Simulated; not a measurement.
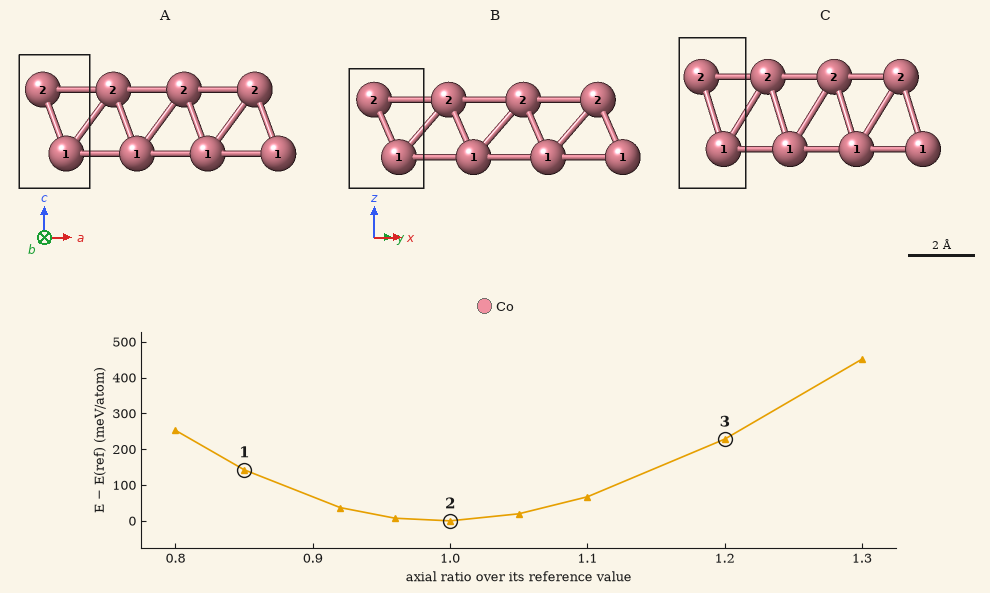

Energy scan for solid Co (P-3m1), in which the ratio of the cell's length along z to its lengths across, counted as 1 for the reference, is changed at fixed volume (a c/a path), with the atoms kept at their fractional coordinates. x, y and z are the Cartesian axes of the input. The frames are shuffled; the numbered points of the plot belong to them. The picture is a ball-and-stick view of the cell of the calculation, repeated 4 × 3 × 1 with one cell outlined, seen along the b axis.

The calculation used DFT PBEsol, scalar-relativistic, plane waves, PAW. Settings: plane-wave cutoff 420 eV; k-point mesh 24 × 24 × 14; occupations gaussian; smearing width 0.15 eV; collinear spin. Energies (free energies at the smearing named) are counted from the cell as listed in its source, which wasn't relaxed.

> Which frame belongs to which numbered point?

Point 1 is frame B (the relative ratio 0.85, 143 meV/atom); 2 is frame A (the relative ratio 1.00, 0 meV/atom); 3 is frame C (the relative ratio 1.20, 228 meV/atom). The lowest computed point lies at the relative ratio 1.00 (0 meV/atom). The end points stand at 253 meV/atom (0.80) and 451 meV/atom (1.30). The unrelaxed reference is under a pressure of −9.5 GPa. The distortion keeps the space group P-3m1. At the relative ratio 1.30 the cell of the drawing goes a 2.487 → 2.279 Å, b 2.487 → 2.279 Å, c 4.063 → 4.840 Å.

Timing: 9 of the runs behind this (PBEsol single point; inputs of 2 atoms) took 36 to 81 s of wall time each (median 66 s), on one thread of Intel Xeon 6975P-C (Granite Rapids) or Intel Xeon at 2.7 GHz. Launch command: `dft run input.yaml --threads 1 --pin off --max-ram 2560MiB --backend cpu --events-out ev --progress --plain --runs-dir out`. The hosts were shared, and the program was a development build.
